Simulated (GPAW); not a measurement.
# SnO2 (P1) in GPAW: a series of runs

One crystal, SnO2, is run at these levels: LDA, PBE; tasks: second-harmonic response, dielectric tensor.

Program: GPAW 26.7.0. These are calculated values, not measurements. Logs are shortened: lines on timing, memory, paths and dates and some standing lists are left out, and cuts for length are marked. The log counts tension as positive stress, the text compression.

## 1. The cell of the first run

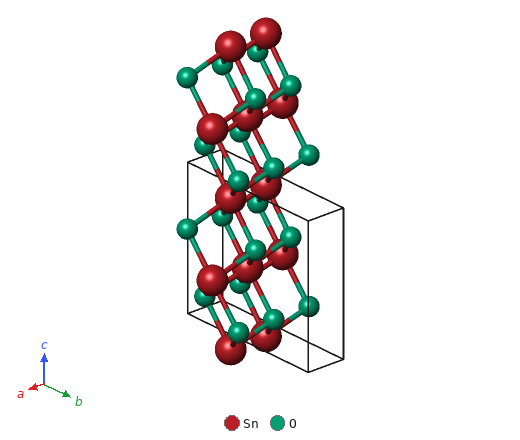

The structure, seen slightly off an axis (tin red, oxygen teal).

The cell comes from a database or a generator and needn't be the stable form of this composition.

## 2. Second-harmonic response, LDA (a zone-boundary wave of random shape, sigma 0.02 Å)

run.py

```python
import numpy as np
from ase.dft.bandgap import bandgap
from ase.io import read, write
from gpaw import GPAW, PW
from gpaw.nlopt.matrixel import make_nlodata
from gpaw.nlopt.shg import get_shg
from gpaw.nlopt.shift import get_shift

atoms = read('SnO2.xyz')

calc = GPAW(mode=PW(650),
            xc='LDA',
            kpts={'size': (5, 4, 3), 'gamma': True},
            occupations={'name': 'fermi-dirac', 'width': 0.001},
            nbands=43,
            convergence={'density': 1e-06},
            maxiter=150,
            txt='gpaw.txt')
atoms.calc = calc
energy = atoms.get_potential_energy()
calc.write('gs.gpw')
write('result.traj', atoms)
print(f'Energy: {energy:.6f} eV')
print('Fermi level:', round(calc.get_fermi_level(), 4), 'eV')
print(f'Gap: {bandgap(calc)[0]:.4f} eV, direct: {bandgap(calc, direct=True)[0]:.4f} eV')

dense = calc.fixed_density(kpts={'size': (6, 4, 4), 'gamma': True},
                           nbands=80, convergence={'bands': 74, 'eigenstates': 1e-7},
                           symmetry={'point_group': False}, txt='dense.txt')
dense.write('dense.gpw', mode='all')

nlodata = make_nlodata('dense.gpw', nf=74)
freqs = np.linspace(0, 6, 121)
shg, shift = [freqs], [freqs]
for pol in ['xxx', 'xxy']:
    chi = get_shg(nlodata, freqs=freqs, eta=0.05, pol=pol, gauge='lg', out_name=f'shg_{pol}.npy')[1] * 1e12  # pm/V
    sigma = get_shift(nlodata, freqs=freqs, eta=0.05, pol=pol, out_name=f'shift_{pol}.npy')[1] * 1e6  # uA/V^2
    shg += [chi.real, chi.imag]
    shift += [sigma.real]
    print(f'chi(2) {pol} at zero frequency: {chi[0].real:.3f} pm/V')
np.savetxt('shg.dat', np.array(shg).T, fmt='%.3f')
np.savetxt('shift.dat', np.array(shift).T, fmt='%.3f')
```

SnO2.xyz

```xyz
6
Lattice="1.6170930800 -2.8008873700 0.0000000000 1.6170930800 0.9336291200 4.8005925800 -4.8512792300 -2.8008873700 0.0000000000" Properties=species:S:1:pos:R:3 pbc="T T T"
Sn     1.6116972123     -0.9363533147      2.4135494300
Sn    -1.6116972073     -0.9309049353      2.3870431500
O     -1.6117225771     -2.8192052131      3.4107945768
O      1.6117225869     -2.7825695316      3.4205446764
O     -0.0216189147     -1.9143280562      1.3988982945
O     -1.5954741551     -4.6210758091      1.3709476123
```

Potentials or basis: the program's PAW data sets (release 1.2.1) made for this functional, pw.

Command:

```console
$ OMP_NUM_THREADS=1 python run.py
```

gpaw.txt:

```text
__  _  _
 | _ |_)|_||  |
 |__||  | ||/\| - 26.7.0

Input parameters:
  mode=PW(ecut=650.0),
  convergence={'density': 1e-06},
  kpts=MonkhorstPack(size=(5, 4, 3), gamma=True),
  maxiter=150,
  nbands=43,
  occupations=Occupations(name='fermi-dirac', width=0.001),
  xc=XC(name='LDA')

Diagonalizing LCAO Hamiltonian
Converting LCAO to pw mode

        O Sn     OSn

             O
       O

Atoms  # Å, Bohr magnetons
|   | symbol |         x |         y |        z |    initial magnetic moments |
|---|--------|-----------|-----------|----------|-----------------------------|
| 0 |     Sn |  1.611697 | -0.936353 | 2.413549 | ( 0.0000,  0.0000,  0.0000) |
| 1 |     Sn | -1.611697 | -0.930905 | 2.387043 | ( 0.0000,  0.0000,  0.0000) |
| 2 |      O | -1.611723 | -2.819205 | 3.410795 | ( 0.0000,  0.0000,  0.0000) |
| 3 |      O |  1.611723 | -2.782570 | 3.420545 | ( 0.0000,  0.0000,  0.0000) |
| 4 |      O | -0.021619 | -1.914328 | 1.398898 | ( 0.0000,  0.0000,  0.0000) |
| 5 |      O | -1.595474 | -4.621076 | 1.370948 | ( 0.0000,  0.0000,  0.0000) |

Unit cell  # Å
| periodic |         x |         y |        z |  lengths |     angles |
|----------|-----------|-----------|----------|----------|------------|
|      yes |  1.617093 | -2.800887 | 0.000000 | 3.234186 | 111.254249 |
|      yes |  1.617093 |  0.933629 | 4.800593 | 5.150955 |  90.000000 |
|      yes | -4.851279 | -2.800887 | 0.000000 | 5.601775 |  90.000000 |

Number of symmetries: 1
Symmetry operations  # r_c * U_cc + t_c -> r_c
|   | kind |            matrix            |
|---|------|------------------------------|
| 0 |  E   |  1, 0, 0,  0, 1, 0,  0, 0, 1 |

BZ-sampling:
  Number of BZ points: 60
  Number of IBZ points: 31

  Monkhorst-Pack size: [5, 4, 3]
  Monkhorst-Pack shift: [0.0, 0.125, 0.0]

K-points  # in reciprocal-cell coordinates
|     |                                coordinates |     weight |
|-----|--------------------------------------------|------------|
|   0 | (  0.00000000,   0.00000000,   0.00000000) | 0.01666667 |
|   1 | (  0.00000000,   0.00000000,   0.33333333) | 0.03333333 |
|   2 | (  0.00000000,   0.25000000,  -0.33333333) | 0.03333333 |
|   3 | (  0.00000000,   0.25000000,   0.00000000) | 0.03333333 |
|   4 | (  0.00000000,   0.25000000,   0.33333333) | 0.03333333 |
|   5 | (  0.00000000,   0.50000000,   0.00000000) | 0.01666667 |
|   6 | (  0.00000000,   0.50000000,   0.33333333) | 0.03333333 |
|   7 | (  0.20000000,  -0.25000000,  -0.33333333) | 0.03333333 |
|   8 | (  0.20000000,  -0.25000000,   0.00000000) | 0.03333333 |
|   9 | (  0.20000000,  -0.25000000,   0.33333333) | 0.03333333 |
| ... |                                            |            |
|  30 | (  0.40000000,   0.50000000,   0.33333333) | 0.03333333 |

Plane wave coefficients: 3307
Cutoff: 650.0 eV

Spin-components: 1 (collinear spins)
Bands:           43
Projectors:      32
Spin-degeneracy: 2
Datatype:        complex128

Parallelization:
  kpt:    1
  domain: 1
  band:   1

Density:
  Valence electrons: 52.0
  Components: 1
  Grid points: [20 32 35]
  Charge: 0.0  # |e|

Potential:
  Grid points: [20 32 35]

species:
  Sn:
    name:    Tin
    Z:       50.0
    valence: 14
    core:    36
    charge:  0.0  # [|e|]
    compensation charges:
      type: gauss
      rc: 0.38  # [Å]
      lmax: 2
    cutoffs:
      filter: 2.23  # [Å]
      core: 2.35  # [Å]
    projectors
    | kind |    occ | energy [eV] | rcut [Å] |
    |------|--------|-------------|----------|
    |   5s |  2.000 |     -10.799 |    1.201 |
    |   5p |  2.000 |      -3.869 |    1.270 |
    |   4d | 10.000 |     -25.910 |    1.185 |
    |    s |        |      16.413 |    1.201 |
    |    p |        |      23.342 |    1.270 |
    |    d |        |       1.302 |    1.185 |

    Using partial waves for Sn as LCAO basis

  O:
    name:    Oxygen
    Z:       8.0
    valence: 6
    core:    2
    charge:  0.0  # [|e|]
    compensation charges:
      type: gauss
      rc: 0.21  # [Å]
      lmax: 2
    cutoffs:
      filter: 1.17  # [Å]
      core: 0.83  # [Å]
    projectors
    | kind |    occ | energy [eV] | rcut [Å] |
    |------|--------|-------------|----------|
    |   2s |  2.000 |     -23.752 |    0.688 |
    |   2p |  4.000 |      -9.195 |    0.598 |
    |    s |        |       3.459 |    0.688 |
    |    p |        |      18.016 |    0.598 |
    |    d |        |       0.000 |    0.619 |

    Using partial waves for O as LCAO basis

Reference energy: -343842.805895  # eV

eigensolver:
  PPCG
  Converge bands: occupied
  niter=2

density mixing:
  MSR1-Mixer
  Pratt-step length: 0.05
  Maximum mixing coefficient: 0.75
  Old densities: 10
  SVD Regularization: 0.005
  Good broyden scale: 1.0
  Trust region scale: 1.0
  Backstep threshold: 4.0
  History deletion threshold: 6.0
  Fourier metric: weight=20.0, sigma=0.015

occupation numbers:
  Fermi-Dirac:
    width: 0.0010  # eV

poisson solver:
  ecut: 5200.0  # eV

xc functional:
  name: None

convergence criteria:
- Maximum integral of absolute [dens]ity change: 1e-06 electrons / valence electron
- Maximum [total energy] change in last 3 cyles: 0.0005 eV / valence electron
- Maximum integral of absolute [eigenst]ate change: 4e-08 eV^2 / valence electron
maximum number of iterations: 150

SCF iterations
|iter     | |      energy | eigst |  dens |
|---------|-|-------------|-------|-------|
|iter:   1| |  -47.541075 | +0.48 |       |
|iter:   2| |  -46.184010 | -1.28 | -0.89 |
|iter:   3| |  -42.436383 | -0.86 | -0.96 |
|iter:   4| |  -42.333096 | -2.57 | -1.47 |
|iter:   5| |  -42.316149 | -3.37 | -1.78 |
|iter:   6| |  -42.315950c| -4.00 | -2.70 |
|iter:   7| |  -42.315410c| -4.75 | -2.92 |
|iter:   8| |  -42.315418c| -6.13 | -3.39 |
|iter:   9| |  -42.315420c| -6.77 | -4.00 |
|iter:  10| |  -42.315419c| -7.19 | -4.31 |
|iter:  11| |  -42.315419c| -7.81c| -4.93 |
|iter:  12| |  -42.315419c| -8.29c| -5.24 |
|iter:  13| |  -42.315419c| -8.84c| -5.63 |
|iter:  14| |  -42.315419c| -9.44c| -6.48c|

Converged in 14 steps
Energy contributions relative to reference atoms: (reference = -343842.805895)

Energy contributions:
  Kinetic:          45.590172
  Coulomb:         -42.791135
  Zero:              0.063421
  External:          0.000000
  Xc:              -45.177877
  Entropy:          -0.000000
  Spinorbit:         0.000000
  ----------------------------
  Free energy:     -42.315419
  Extrapolated:    -42.315419

dipole moment: (19.224962, 3.539544, 0.000432)  # |e|*Ang

Fermi level: 2.976
Eigenvalues  # (at kpt = [0.000, 0.000, 0.000])
| band index |      eig [eV] | occ [0-2] |
|------------|---------------|-----------|
|          0 |       -17.550 |     2.000 |
|        ... |               |           |
|         18 |         1.537 |     2.000 |
|         19 |         1.567 |     2.000 |
|         20 |         1.732 |     2.000 |
|         21 |         1.987 |     2.000 |
|         22 |         2.006 |     2.000 |
|         23 |         2.449 |     2.000 |
|         24 |         2.671 |     2.000 |
|         25 |         2.939 |     2.000 |
|         26 |         4.649 |     0.000 |
|         27 |         7.715 |     0.000 |
|         28 |         8.379 |     0.000 |
|         29 |         9.581 |     0.000 |
|         30 |        13.300 |     0.000 |
|         31 |        13.574 |     0.000 |
|         32 |        13.689 |     0.000 |
|         33 |        13.911 |     0.000 |
|        ... |               |           |
|         42 |        21.572 |     0.000 |

Gap: 1.694 eV
Transition (v -> c):
  (s=0, k=11, n=25, [0.20, 0.00, 0.00]) -> (s=0, k=0, n=26, [0.00, 0.00, 0.00])
Direct/indirect transitions are different
Direct gap: 1.710 eV
Transition at: (s=0, k=0, n=25, [0.00, 0.00, 0.00])
# Writing to gs.gpw (mode='')
```

It took 9.7 min on 1 thread of Arm Neoverse V2, shared host; peak memory 0.61 GiB.

What came out:

- Free energy: -42.3154 eV
- Band gap on the k mesh: 1.69 eV

Caveat: independent particles: no local fields, no excitons, no shift of the gap; the long-wavelength limit can be off by a per cent or two; spin-orbit coupling is left out, which moves the levels of the heavy elements. A k mesh can miss the band edges.

[end of part 1 of 3]
